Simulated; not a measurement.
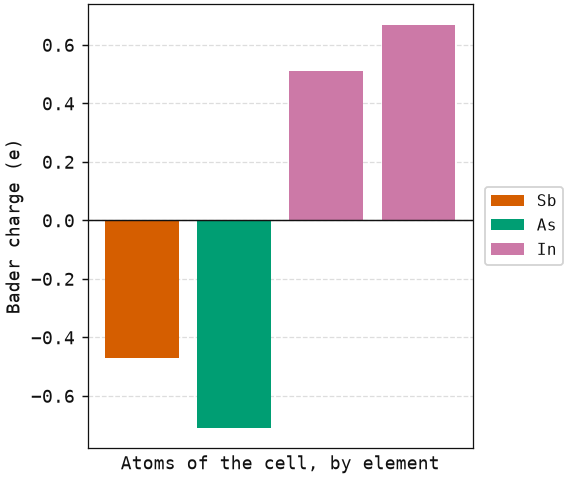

Describe the figure.

Bader charges of the atoms (positive: electrons lost). System: In$_{2}$SbAs, space group R3m, 4 atoms in the cell. Method: DFT PBE, scalar-relativistic, plane waves, PAW, no spin polarisation, 12×12×12 k mesh, 420 eV cutoff.

The Bader charges are In from +0.51 to +0.67 e, Sb −0.47 e and As −0.71 e. Summed over the cell, In gives up most (1.2 e) and As takes most (0.7 e).

Cost: a run of the PBE single point behind this (4 atoms in its input) needed 8.4 min on one thread of Arm Neoverse V1. The host was shared with other jobs. The program was a development build.
